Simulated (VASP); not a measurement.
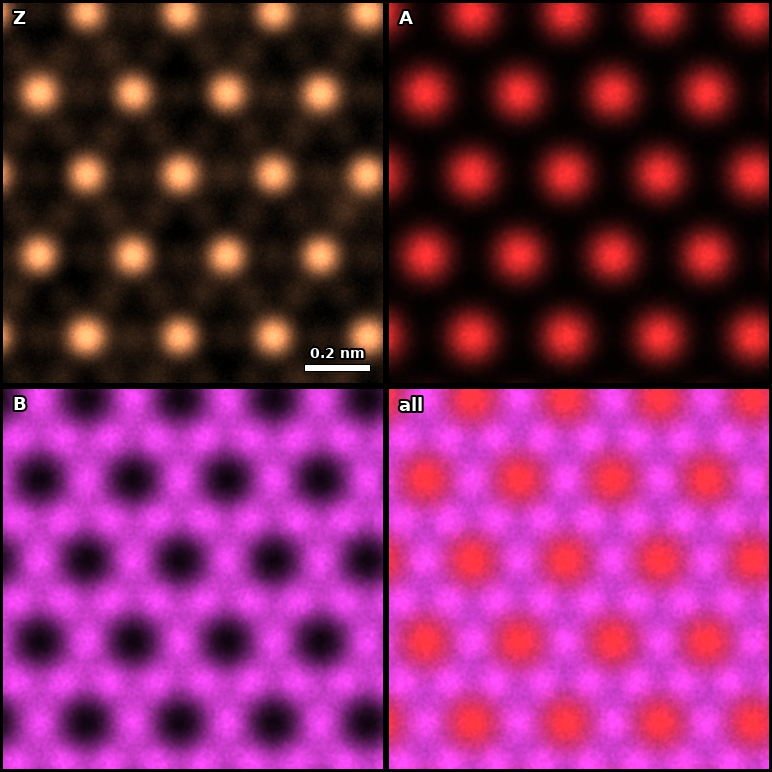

Ni$_{3}$Pt (Pm-3m, No. 221) along [111]. Panel Z: Simulation: incoherent imaging, intensity Z^1.8 per atom, probe width 1.01 Å, thin sample. The probe carries 15 % of its weight in a tail 2.5 times as wide. Shot noise and the speckle of an amorphous layer were added. The other panels are simulated element maps (the number of atoms of one element along the beam, blurred by 1.3 Å, with counting noise; each on its own scale, no channelling); the last overlays them. Structure: a cell listed in the Materials Project, as set up for an electronic-structure calculation.

```cif
data_structure
_symmetry_space_group_name_H-M 'Pm-3m'
_symmetry_Int_Tables_number 221
_cell_length_a 3.6246
_cell_length_b 3.6246
_cell_length_c 3.6246
_cell_angle_alpha 90.000
_cell_angle_beta 90.000
_cell_angle_gamma 90.000
_cell_volume 47.62
loop_
_atom_site_label
_atom_site_type_symbol
_atom_site_symmetry_multiplicity
_atom_site_Wyckoff_symbol
_atom_site_fract_x
_atom_site_fract_y
_atom_site_fract_z
_atom_site_occupancy
Pt1 Pt 1 a 0.00000 0.00000 0.00000 1
Ni1 Ni 3 c 0.50000 0.50000 0.00000 1
```

**Which element does each lettered map show?**

A: Pt, B: Ni. The projected cell (2.96 × 2.96 Å, 120°) holds 4 columns: 3 of Ni and 1 of Pt. No column is shared by two of the mapped elements.

Timing: the PBE single point behind this (4 atoms in its input) needed 34 s on one MPI rank of Intel Xeon 6975P-C (Granite Rapids). Command: `mpirun -np 1 vasp_std > vasp.out`. The host was shared, so the time is rough.
